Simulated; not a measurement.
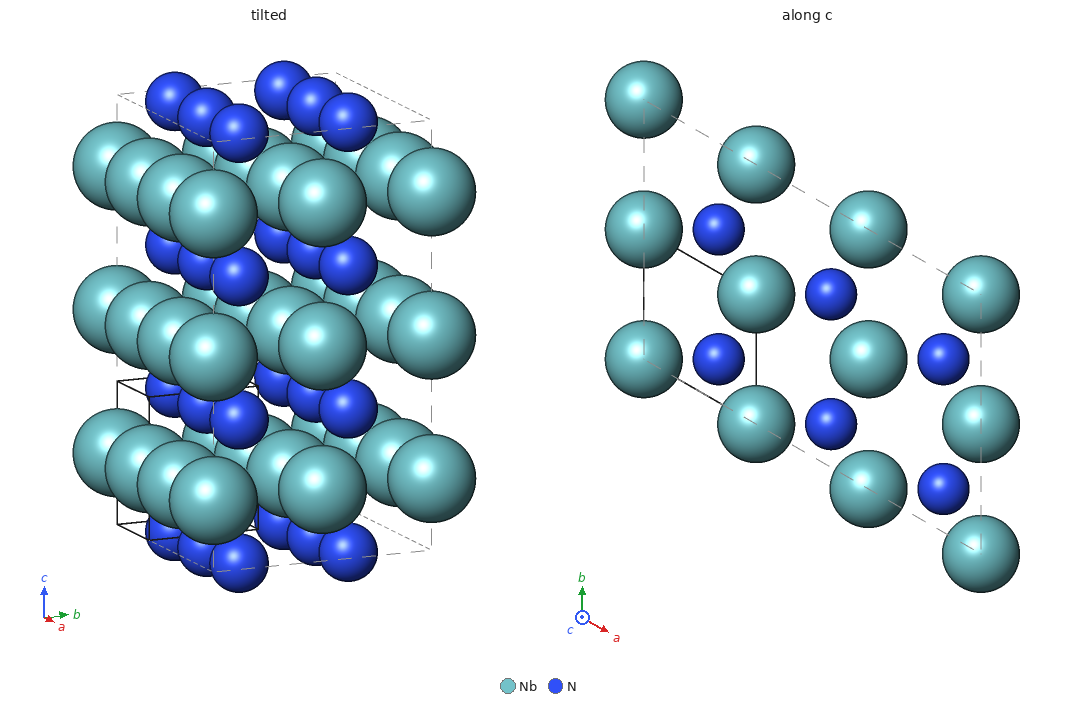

A spheres-only rendering, viewed slightly off an axis and along the c axis. A 3×2×3 array of cells is drawn; the simulation cell has the solid edges.

The input file of the run:
```yaml
crystal:
  lattice:
    - [2.7929980719, 0.0, 0.0]
    - [-1.396499036, 2.418807283, 0.0]
    - [0.0, 0.0, 2.72025]
  atoms:
    - { symbol: Nb, position: [0.0, 0.0, 0.5] }
    - { symbol: "N", position: [0.6666666667, 0.3333333333, 0.0] }
basis:
  ecutwfc: 420
kpoints:
  mp_grid: { grid: [18, 18, 18] }
hamiltonian:
  xc: lda
scf:
  occupations: { method: gaussian, width: 0.15 }
output:
  forces: true
  stress: true
  eigenvalues: true
```
Run as:
```sh
dft run input.yaml --threads 1 --pin off --max-ram 1228MiB --backend cpu --events-out ev --progress --plain --runs-dir out
```

Method used: unnamed code, DFT LDA, scalar-relativistic, plane waves, PAW. It ran with plane waves up to 420 eV, an 18×18×18 sampling of the Brillouin zone, Gaussian smearing of 0.15 eV, no spin polarisation.

Question: Does it come out as a metal, or with a gap?

Answer: No gap: in this calculation bands cross the Fermi level.

Question: How far is the cell from zero pressure?

Answer: The computed pressure is 61.4 GPa (compressed: it would expand). The stress isn't hydrostatic: its largest component is 66.0 GPa in size.

The structure was taken from a structure as deposited in the Crystallography Open Database. The cell was then strained or its atoms displaced on purpose. It was run through an electronic-structure code as a DFT input.

At this level of theory the cell isn't at rest (compressed, at 61 GPa), so its distances can differ from those at equilibrium, the more so the softer the solid.

Run time: the LDA single point behind this (2 atoms in its input) needed 9.7 s of wall time on one thread (processor not recorded). The program was a development build.
